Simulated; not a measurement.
Run report: TaN, single-point calculation (part 2 of 2)

The same run, continued: TaN (P-6m2, 2 atoms in the cell); DFT r2SCAN+U, scalar-relativistic, plane waves, PAW, Ueff = 3 eV on Ta atom 1 d, spin-polarised; cutoff 500 eV, 7×7×7 k-mesh, Gaussian smearing of 0.05 eV, collinear spins. The structure derives from an entry of the Crystallography Open Database. It belongs to a series of runs on one base structure; here: random orbitals: random, high filling.

Geometry of the input (Å; fractional positions):
```
2.9380  0.0000  0.0000
-1.4690  2.5444  0.0000
0.0000  0.0000  2.8830
Ta 0.3333  0.6667  0.5000
N  0.0000  0.0000  0.0000
```

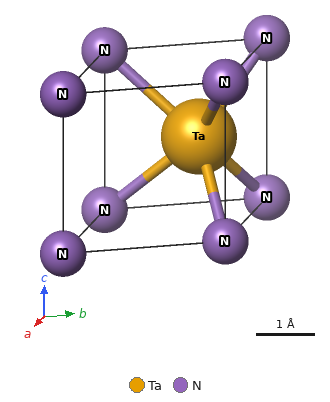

Fig. 1: The structure as given in the input (ball-and-stick view of the cell of the calculation, seen slightly off an axis).

What the program printed, continued:
```
SCF iter   1: F=—  HF=-10325.122153 eV  |F-HF|=—  |Δ(HF+E_count)|=         —  Δρ=8.11e-2 (↑8.11e-2 ↓8.10e-2)  dr2=6.81e-1  dr2_τ=1.48e-1  dr2_m=1.11e0  M=0.310 μB ∫|m|=0.636 μB  β_m=0.30  ethr=3.10e-3  ⟨swp⟩=6.1  Hψ=25138  notcnv=0
preconditioner: auto → none  [metal: Δε(μ)=0.051 eV  Ē_g=13.096 eV  σ=0.050 eV  W_gap=0.47  n_scr=8 (ndim 8)  ℏωp=25.3 eV  f_vac=0.000  D(μ)=0.56/eV (n_scr^D=0)  sad-step TF]
SCF iter   2: F=—  HF=-10325.595359 eV  |F-HF|=—  |Δ(HF+E_count)|=   4.73e-1  Δρ=5.91e-2 (↑5.86e-2 ↓5.91e-2)  dr2=3.27e-1  dr2_τ=1.15e-2  dr2_m=5.75e-1  M=0.255 μB ∫|m|=0.607 μB  β_m=0.30  ethr=3.10e-3  ⟨swp⟩=2.0  Hψ=8978  notcnv=0  defer=302  κ⁻¹=1.0e0(r=1)
SCF iter   3: F=—  HF=-10325.845634 eV  |F-HF|=—  |Δ(HF+E_count)|=   2.50e-1  Δρ=4.13e-2 (↑4.05e-2 ↓4.13e-2)  dr2=3.73e-2  dr2_τ=7.40e-3  dr2_m=3.11e-1  M=0.176 μB ∫|m|=0.564 μB  β_m=0.30  ethr=1.82e-3  ⟨swp⟩=2.1  Hψ=7587  notcnv=0  defer=302  κ⁻¹=1.1e-2(r=2)
SCF iter   4: F=—  HF=-10325.965512 eV  |F-HF|=—  |Δ(HF+E_count)|=   1.20e-1  Δρ=3.01e-2 (↑3.01e-2 ↓2.96e-2)  dr2=1.59e-2  dr2_τ=2.76e-3  dr2_m=1.72e-1  M=0.119 μB ∫|m|=0.529 μB  β_m=0.30  ethr=2.07e-4  ⟨swp⟩=2.9  Hψ=11184  notcnv=0  defer=320  κ⁻¹=1.5e-3(r=3)
SCF iter   5: F=—  HF=-10326.021989 eV  |F-HF|=—  |Δ(HF+E_count)|=   5.65e-2  Δρ=2.19e-2 (↑2.19e-2 ↓2.15e-2)  dr2=1.97e-3  dr2_τ=1.21e-3  dr2_m=9.28e-2  M=0.087 μB ∫|m|=0.516 μB  β_m=0.30  ethr=8.82e-5  ⟨swp⟩=2.3  Hψ=7580  notcnv=0  defer=322  κ⁻¹=2.3e-4(r=4)
SCF iter   6: F=—  HF=-10326.055769 eV  |F-HF|=—  |Δ(HF+E_count)|=   3.38e-2  Δρ=1.62e-2 (↑1.62e-2 ↓1.59e-2)  dr2=7.97e-4  dr2_τ=6.06e-4  dr2_m=5.07e-2  M=0.061 μB ∫|m|=0.507 μB  β_m=0.30  ethr=1.09e-5  ⟨swp⟩=2.2  Hψ=7019  notcnv=0  defer=322  κ⁻¹=7.0e-5(r=5)
Mixer restart at iter 6: flushing history
SCF iter   7: F=-10328.155913 eV  HF=-10327.074645 eV  |F-HF|=1.08e0  |Δ(HF+E_count)|=         —  Δρ=1.31e-2 (↑1.26e-2 ↓1.31e-2)  dr2=2.92e-3  dr2_τ=6.99e-4  dr2_m=3.16e-2  M=0.038 μB ∫|m|=0.430 μB  β_m=0.34  ethr=4.43e-6  ⟨swp⟩=2.9  Hψ=10586  notcnv=0  defer=322
Mixer restart at iter 7: flushing history
spin-set hold released at iteration 7 (site moments contracting): the magnetisation degrees of freedom join the quasi-Newton model from the next iteration; the mixer history was flushed
SCF iter   8: F=-10328.245337 eV  HF=-10327.642037 eV  |F-HF|=6.03e-1  |Δ(HF+E_count)|=   5.67e-1  Δρ=1.06e-2 (↑1.06e-2 ↓1.03e-2)  dr2=4.05e-3  dr2_τ=3.96e-4  dr2_m=1.96e-2  M=0.023 μB ∫|m|=0.366 μB  β_m=0.48  ethr=4.43e-6  ⟨swp⟩=2.7  Hψ=11538  notcnv=0  defer=321  κ⁻¹=1.0e0(r=1)
SCF iter   9: F=-10328.392662 eV  HF=-10328.371771 eV  |F-HF|=2.09e-2  |Δ(HF+E_count)|=   7.30e-1  Δρ=9.60e-3 (↑9.60e-3 ↓5.46e-3)  dr2=7.02e-3  dr2_τ=1.92e-4  dr2_m=7.76e-3  M=-0.000 μB ∫|m|=0.155 μB  β_m=0.30  ethr=4.43e-6  ⟨swp⟩=3.4  Hψ=12765  notcnv=0  defer=321  κ⁻¹=6.2e-4(r=2)
SCF iter  10: F=-10328.405613 eV  HF=-10328.400282 eV  |F-HF|=5.33e-3  |Δ(HF+E_count)|=   2.85e-2  Δρ=4.30e-3 (↑4.30e-3 ↓1.46e-3)  dr2=1.50e-3  dr2_τ=9.89e-5  dr2_m=1.17e-3  M=-0.001 μB ∫|m|=0.084 μB  β_m=0.67  ethr=4.43e-6  ⟨swp⟩=2.4  Hψ=13203  notcnv=0  defer=339  κ⁻¹=4.5e-4(r=3)
SCF iter  11: F=-10328.409689 eV  HF=-10328.408220 eV  |F-HF|=1.47e-3  |Δ(HF+E_count)|=   7.94e-3  Δρ=1.19e-3 (↑1.19e-3 ↓6.13e-4)  dr2=1.94e-4  dr2_τ=9.28e-6  dr2_m=7.99e-5  M=-0.001 μB ∫|m|=0.043 μB  β_m=0.30  ethr=4.43e-6  ⟨swp⟩=2.3  Hψ=10405  notcnv=0  defer=339  κ⁻¹=3.2e-4(r=4)
SCF iter  12: F=-10328.410361 eV  HF=-10328.409726 eV  |F-HF|=6.36e-4  |Δ(HF+E_count)|=   1.51e-3  Δρ=7.40e-4 (↑7.40e-4 ↓3.29e-4)  dr2=6.30e-5  dr2_τ=3.71e-6  dr2_m=3.20e-5  M=-0.001 μB ∫|m|=0.033 μB  β_m=0.35  ethr=1.08e-6  ⟨swp⟩=2.0  Hψ=8616  notcnv=0  defer=339  κ⁻¹=1.1e-4(r=5)
SCF iter  13: F=-10328.410900 eV  HF=-10328.410780 eV  |F-HF|=1.20e-4  |Δ(HF+E_count)|=   1.05e-3  Δρ=3.70e-4 (↑3.70e-4 ↓3.59e-4)  dr2=8.83e-6  dr2_τ=4.10e-7  dr2_m=2.11e-5  M=-0.000 μB ∫|m|=0.020 μB  β_m=0.30  ethr=3.50e-7  ⟨swp⟩=2.6  Hψ=7920  notcnv=0  defer=339  κ⁻¹=2.8e-5(r=6)
SCF iter  14: F=-10328.410998 eV  HF=-10328.410935 eV  |F-HF|=6.29e-5  |Δ(HF+E_count)|=   1.55e-4  Δρ=3.34e-4 (↑2.80e-4 ↓3.34e-4)  dr2=4.73e-6  dr2_τ=2.60e-7  dr2_m=1.64e-5  M=-0.000 μB ∫|m|=0.016 μB  β_m=0.30  ethr=4.90e-8  ⟨swp⟩=2.4  Hψ=7750  notcnv=0  defer=338  κ⁻¹=6.8e-6(r=7)
SCF iter  15: F=-10328.411078 eV  HF=-10328.411063 eV  |F-HF|=1.51e-5  |Δ(HF+E_count)|=   1.28e-4  Δρ=1.92e-4 (↑1.22e-4 ↓1.92e-4)  dr2=1.29e-6  dr2_τ=7.19e-8  dr2_m=4.48e-6  M=-0.000 μB ∫|m|=0.010 μB  β_m=0.30  ethr=2.63e-8  ⟨swp⟩=3.4  Hψ=9096  notcnv=0  defer=338  κ⁻¹=3.2e-7(r=8)
SCF iter  16: F=-10328.411093 eV  HF=-10328.411086 eV  |F-HF|=6.94e-6  |Δ(HF+E_count)|=   2.29e-5  Δρ=1.28e-4 (↑8.30e-5 ↓1.28e-4)  dr2=3.82e-7  dr2_τ=4.24e-8  dr2_m=2.05e-6  M=-0.000 μB ∫|m|=0.008 μB  β_m=0.30  ethr=7.18e-9  ⟨swp⟩=2.8  Hψ=7901  notcnv=0  defer=338  κ⁻¹=2.4e-7(r=8)
SCF iter  17: F=-10328.411104 eV  HF=-10328.411102 eV  |F-HF|=2.53e-6  |Δ(HF+E_count)|=   1.55e-5  Δρ=7.40e-5 (↑4.54e-5 ↓7.40e-5)  dr2=2.23e-7  dr2_τ=8.18e-9  dr2_m=6.39e-7  M=-0.000 μB ∫|m|=0.006 μB  β_m=0.30  ethr=2.12e-9  ⟨swp⟩=3.1  Hψ=9709  notcnv=0  defer=338  κ⁻¹=4.2e-6(r=8)
SCF iter  18: F=-10328.411110 eV  HF=-10328.411109 eV  |F-HF|=1.25e-6  |Δ(HF+E_count)|=   7.65e-6  Δρ=4.45e-5 (↑3.10e-5 ↓4.45e-5)  dr2=7.51e-8  dr2_τ=2.28e-9  dr2_m=2.44e-7  M=-0.000 μB ∫|m|=0.003 μB  β_m=0.53  ethr=5.56e-10  ⟨swp⟩=12.0  Hψ=37546  notcnv=0  κ⁻¹=3.9e-6(r=8)
SCF iter  19: F=-10328.411113 eV  HF=-10328.411112 eV  |F-HF|=5.54e-7  |Δ(HF+E_count)|=   2.84e-6  Δρ=2.68e-5 (↑1.92e-5 ↓2.68e-5)  dr2=2.18e-8  dr2_τ=1.13e-9  dr2_m=9.27e-8  M=-0.000 μB ∫|m|=0.002 μB  β_m=0.30  ethr=4.17e-10  ⟨swp⟩=10.2  Hψ=34285  notcnv=0  κ⁻¹=4.1e-5(r=8)
iter 20 did not close the SCF: its close was put off for a magnetic moment that had not settled (scf_convergence_deferred on its scf_iter line)
SCF iter  20: F=-10328.411114 eV  HF=-10328.411114 eV  |F-HF|=1.00e-7  |Δ(HF+E_count)|=   1.63e-6  Δρ=9.50e-6 (↑9.39e-6 ↓9.50e-6)  dr2=5.61e-9  dr2_τ=3.77e-10  dr2_m=1.56e-8  M=0.000 μB ∫|m|=0.001 μB  β_m=1.20  ethr=1.21e-10  ⟨swp⟩=10.2  Hψ=34737  notcnv=0  κ⁻¹=6.9e-6(r=8)
iter 21 did not close the SCF: its close was put off for a magnetic moment that had not settled (scf_convergence_deferred on its scf_iter line)
SCF iter  21: F=-10328.411114 eV  HF=-10328.411114 eV  |F-HF|=2.50e-8  |Δ(HF+E_count)|=   3.69e-7  Δρ=3.08e-6 (↑2.95e-6 ↓3.08e-6)  dr2=1.59e-9  dr2_τ=9.94e-11  dr2_m=8.64e-10  M=0.000 μB ∫|m|=0.000 μB  β_m=0.30  ethr=3.12e-11  ⟨swp⟩=6.8  Hψ=31355  notcnv=0  κ⁻¹=4.2e-5(r=8)
iter 22 did not close the SCF: its close was put off for a magnetic moment that had not settled (scf_convergence_deferred on its scf_iter line)
SCF iter  22: F=-10328.411114 eV  HF=-10328.411114 eV  |F-HF|=7.48e-9  |Δ(HF+E_count)|=   2.66e-8  Δρ=3.23e-6 (↑3.23e-6 ↓2.69e-6)  dr2=7.80e-10  dr2_τ=4.41e-11  dr2_m=1.39e-9  M=0.000 μB ∫|m|=0.000 μB  β_m=0.30  ethr=8.86e-12  ⟨swp⟩=5.1  Hψ=26200  notcnv=0  κ⁻¹=6.0e-5(r=8)
iter 23 did not close the SCF: its close was put off for a magnetic moment that had not settled (scf_convergence_deferred on its scf_iter line)
SCF iter  23: F=-10328.411114 eV  HF=-10328.411114 eV  |F-HF|=4.25e-9  |Δ(HF+E_count)|=   1.51e-9  Δρ=2.77e-6 (↑2.77e-6 ↓2.49e-6)  dr2=2.01e-10  dr2_τ=3.61e-11  dr2_m=1.26e-9  M=0.000 μB ∫|m|=0.000 μB  β_m=1.10  ethr=4.33e-12  ⟨swp⟩=5.0  Hψ=24322  notcnv=0  κ⁻¹=1.2e-4(r=8)
iter 24 did not close the SCF: its close was put off for a magnetic moment that had not settled (scf_convergence_deferred on its scf_iter line)
SCF iter  24: F=-10328.411114 eV  HF=-10328.411114 eV  |F-HF|=3.87e-10  |Δ(HF+E_count)|=   7.90e-9  Δρ=7.47e-7 (↑5.24e-7 ↓7.47e-7)  dr2=5.93e-11  dr2_τ=6.22e-12  dr2_m=4.66e-11  M=0.000 μB ∫|m|=0.000 μB  β_m=0.48  ethr=1.12e-12  ⟨swp⟩=4.9  Hψ=25587  notcnv=0  κ⁻¹=2.7e-4(r=8)
SCF iter  25: F=-10328.411114 eV  HF=-10328.411114 eV  |F-HF|=1.51e-10  |Δ(HF+E_count)|=  6.71e-10  Δρ=3.69e-7 (↑3.26e-7 ↓3.69e-7)  dr2=1.19e-11  dr2_τ=4.42e-13  dr2_m=1.55e-11  M=0.000 μB ∫|m|=0.000 μB  ethr=1.00e-12  ⟨swp⟩=4.9  Hψ=22337  notcnv=0
WARN: the starting moments were not kept: the SCF closed with an absolute magnetisation of 3.0e-5 μB, where they sum to 2 μB in size (1 site). That is at most 0.1 of that sum. Measured as dr2_m measures the in/out step, that magnetisation stands 3.1e-10 eV from none, at or under the dr2_threshold of 1.0e-7 eV: it is no larger than a step whose dr2_m would equal this threshold. The system may hold no moment; this SCF shows only that its start led to no more than that. To try another start: raise the starting moments (crystal.atoms[].spin, magnetization.per_species, magnetization.initial_magnetization, or on a non-collinear deck that types none of these the spinor_matrix: blocks that start its atoms; where the total moment is fixed, keep their sum and leave initial_magnetization as it is; typed ones take the place of any that the run laid by itself, positive ones on a crystal's lanthanoids without a Hubbard term where scf.initial_density.shell_occupations: [] is typed) or, if the notice of its spin-set hold's release reads "site moments contracting" or "site moments show no strong build", lengthen the hold (scf.mixing.spin_hold: { on: { confirm: 4 } }). Each may lead to a state that holds a moment. A second SCF, from the converged charge density, with the starting moments and any scf.initial_density.shell_occupations laid on it anew, would have followed, and was not run: the deck does not ask for one (magnetization.retry_lost_moments is false, the default). To let it run, set magnetization.retry_lost_moments: true and run the deck again, where that key's refused combinations let it; where memory then withholds it, that run's warning says so.
WARN: hamiltonian.hubbard: on 1 of 2 specified blocks the occupation matrix of this SCF's result fails the test of the specified filling. At site 0 ↑ (sites count from 0 in the list of atoms of the cell that this SCF solves) the least filled combination of the orbitals specified full has occupation 0.261, and the fullest combination of the orbitals specified empty has occupation 0.488; the filling counts as kept where the first is at least 0.75 and exceeds the second by more than 0.25. The state of this SCF's result may not hold the specified filling, though these bounds can also misjudge a state that does. This warning does not say which state is lower in energy, or whether the specified filling is a self-consistent state at all; see hamiltonian.hubbard.sites[].starting_ns, Limitations, and scf.initial_density.shell_occupations in the input reference
SCF 1 converged in 25 iterations: F = -10328.411114 eV  dr2 = 1.19e-11
  greatest PAW one-centre occupation: 0.998 electrons in one spin orbital (limit 2), on the Ta atom at site 0 (counted from 0), in its partial waves of l = 0
```

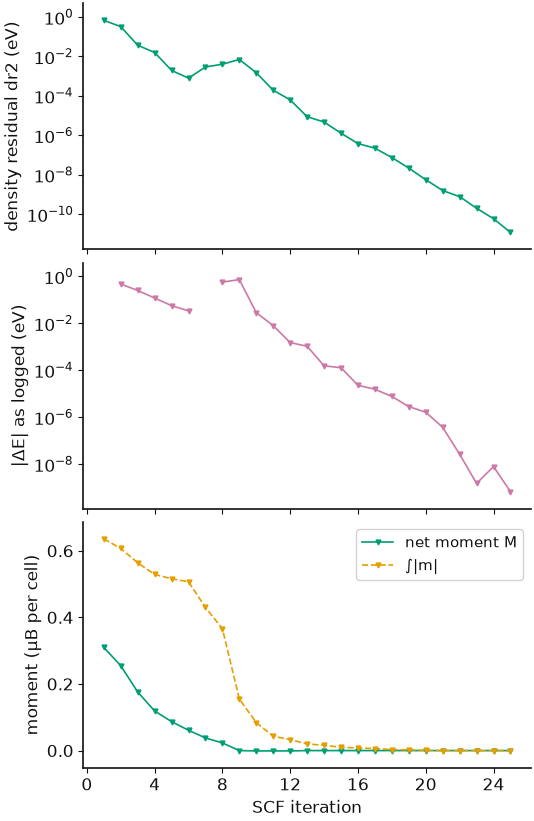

Fig. 2: Convergence of the self-consistent field: density residual dr2, size of the energy change and magnetic moment against the SCF iteration. The residual comes down, with one marked jump up, by a factor of about 4, at step 7. The net moment goes from 0.3 to 0.0 μB per cell, and ∫|m| falls to zero.

```
this state was not tested for a lower state beside it, because the mixer in use, unlike msr1, does not test its closes by its own steps (another_mixer; see scf.mixing.algorithm and scf.lower_state_search)
SCF converged after 25 iterations
Magnetization: 0.0000 μB (9.0000 up, 9.0000 down)
Absolute magnetization: 0.0000 μB (∫|ρ↑−ρ↓|, with the PAW one-centre terms)
Spin contamination: 0.0000 ħ² per cell (⟨S²⟩ above its minimum at these occupations)
Per-site moments (μB) at R_I (Å): [(1.8147975034010302e-6, 0.9182373180157438), (1.8231698019115158e-7, 0.9182373180157438)]
Free energy (F): -10328.411114 eV
Harris-Foulkes:  -10328.411114 eV  (|F-HF|=1.51e-10)
Internal energy: -10328.410666 eV  (E = F + TS)
E sigma→0 (E₀):  -10328.410890 eV
Entropy (-TS):   -0.000448 eV (-0.224 meV/atom)
Fermi energy:    20.405500 eV
--- Per-component energies (eV) ---
  E_band       = -67.265423
  E_kinetic    = 501.551269
  E_local      = -603.599018  (includes V_loc(G=0)·N_el)
  E_nonlocal   = 59.333388
  E_hartree    = 203.814876
  E_xc         = -265.948929
  E_vxc        = -308.650185  (∫ρ·V_xc dr)
  E_hubbard    = 3.363204  (on-site DFT+U / exact-exchange correction)
  E_vhub       = 1.196458  (the Hubbard potential's part of the band-sum identity)
  E_paw        = -8552.117403  (= ΣΔE_a)
  E_vpaw       = -140.527255  (= ΣTr[D̂ρ^β])
  E_aug_tail   = 0.000081  (compensation charges beyond the density's cutoff)
  E_vtau       = 15.800077  (kinetic-family band-sum trace: ∫τ·v_τ [+ j·A + Jᵃ·Aᵃ] dr)
  E_ewald      = -1674.022290
  E_core_change = -0.785845  (= ΣΔE_core)
  E_smearing   = -0.000448  (= −TS)
  E_closure    = 0.000000  (closes the sum)
  Σ components = -10328.411114   (vs F -10328.411114, Δ=0.00e0)
--- Specified on-site occupations, and those of the state reported ---
  electrons in the specified blocks: 2.1000 specified, 3.6866 found
  site 0 (l=d) ↑: largest change of an orbital's occupation 0.7088; electrons 2.0000 specified, 1.8433 found; spectral distance 0.8996
  site 0 (l=d) ↓: largest change of an orbital's occupation 0.4707; electrons 0.1000 specified, 1.8433 found; spectral distance 0.8065
--- Forces (eV/Å), atoms counted from 1 ---
  atom   1  Ta    -0.00000533    -0.00000458     0.00000017
  atom   2  N      0.00000187     0.00000250    -0.00000001
  max |Σ_I F_I| component: 3.47e-6 eV/Å
--- Stress (GPa, compression-positive) ---
        2.860268      -0.000226      -0.000001
       -0.000226       2.860842       0.000000
       -0.000001       0.000000       2.272949
  P = ⅓ Tr σ = 2.6647 GPa (26.647 kbar)
--- Band table (eV; the first three rows and the last of 344) ---
  k-point 0 ↑: bands = ["-50.3330", "-15.9717", "-15.7297", "-15.7297", "1.5495", "15.5646", "15.5646", "15.7837", "17.2000", "22.7059", "24.1122", "24.1122", "25.1203", "25.1203"]
  k-point 1 ↑: bands = ["-50.3229", "-16.1606", "-15.7145", "-15.7145", "1.9603", "14.5010", "15.7395", "15.7396", "18.2760", "22.6541", "22.6542", "23.4263", "25.8105", "25.8105"]
  k-point 2 ↑: bands = ["-50.3000", "-16.5651", "-15.6804", "-15.6804", "2.9769", "12.4201", "16.1563", "16.1563", "20.3859", "21.1247", "21.1248", "25.0636", "25.3761", "25.3761"]
  k-point 171 ↓: bands = ["-50.2485", "-16.5527", "-16.0131", "-16.0053", "3.6270", "12.6058", "14.6592", "15.8157", "18.3308", "22.1780", "24.2873", "25.3274", "26.7078", "29.2581"]
Occupation matrices written to [file]
--- Löwdin populations: 2 sites ---
  site symbol       q [e]    m [muB]
     0     Ta     12.1381     0.0000
     1      N      5.7682     0.0000
  spilling = 0.005204 (of n_electrons = 18.000000)
--- Occupation matrices: 1 shell (run DFT+U table (all-electron-ortho-atomic); ε = 1.12e-3) ---
  Ta0 d_5D: site group D3h (-6m2)
  Ta0 d_5D up     Tr n = 1.8433  λ = 0.261 0.261 0.416 0.416 0.491  [2× xz 0.50 E''(1.00) | 2× x2-y2 0.50 E'(1.00) | z2 1.00 A1'(1.00)]
  Ta0 d_5D dn     Tr n = 1.8433  λ = 0.261 0.261 0.416 0.416 0.491  [2× xz 0.50 E''(1.00) | 2× x2-y2 0.50 E'(1.00) | z2 1.00 A1'(1.00)]
  specified occupation → Ta0 d_5D up: matrix, ‖Δ‖_F = 1.1182, Tr Δ = +0.1567, displaced = 1.1887, d_λ = 0.8996; orbital distance = 1.5792
  specified occupation → Ta0 d_5D dn: matrix, ‖Δ‖_F = 0.8065, Tr Δ = -1.7433, displaced = 0.8717, d_λ = 0.8065; orbital distance = 0.0000
  Tr n, λ and their labels are of the run-group-symmetrised matrices; stabiliser: 24 of 24 elements of G0×{1,Θ} (closed), max defect 4.4e-5 at τ = 2.4e-4
```

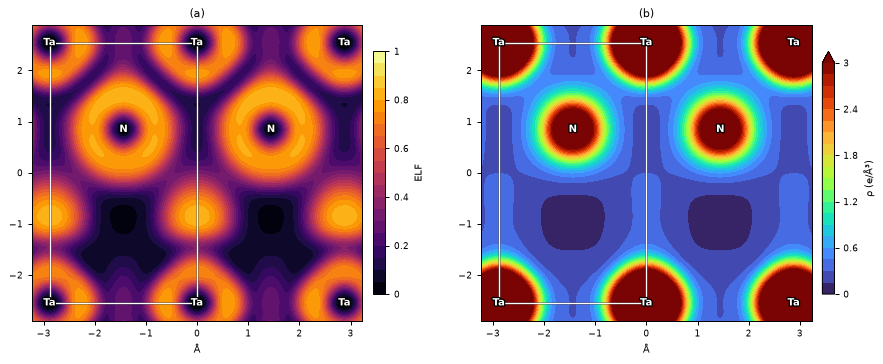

Fig. 3: (a) electron localisation function; (b) valence electron density on the (110) plane of the conventional cell. The section cuts through Ta and N sites. Ta–N (2.23 Å): ρ is about 0.53 e/Å³ halfway; the ELF is about 0.20 at the midpoint (a polar contact without a shared pair, in a metal). Ta–Ta (2.88 Å): ρ is about 0.29 e/Å³ halfway; the ELF is about 0.25 at the midpoint; no localised pair between them. Away from the nuclei the density in this plane falls to 0.08 e/Å³ at its lowest. The strong features right at Ta lie inside the PAW spheres (semicore, d or f shells) and say nothing about bonding. The plotted fields are those of the smooth pseudo-waves, so they aren't physical inside the PAW spheres.

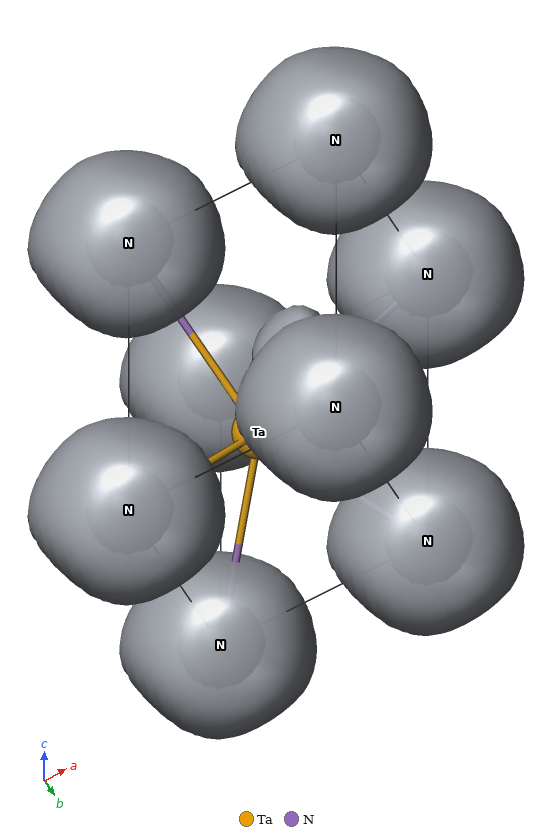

Fig. 4: Isosurface of the electron localisation function at 0.65 (grey), seen at an oblique angle. Core shells and regions of very low density are left out. Sticks mark near contacts. The outline is the cell set on symmetry axes. Along the contacts the grid gives the following. Ta–N (2.23 Å): the ELF is about 0.20 at the midpoint (no shared pair; the contact is polar). Ta–Ta (2.88 Å): the ELF is about 0.25 at the midpoint; no localised pair between them.

The run behind this (2 atoms in its input) took 42 s (wall time) on 2 threads of Arm Neoverse V2, with a peak memory of 0.5 GiB. Launch command: `dft run input.yaml --threads 2 --pin off --max-ram 3072MiB --backend cpu --events-out ev --progress --plain --runs-dir out`. The host was shared, so the time is rough. The program was a development build.
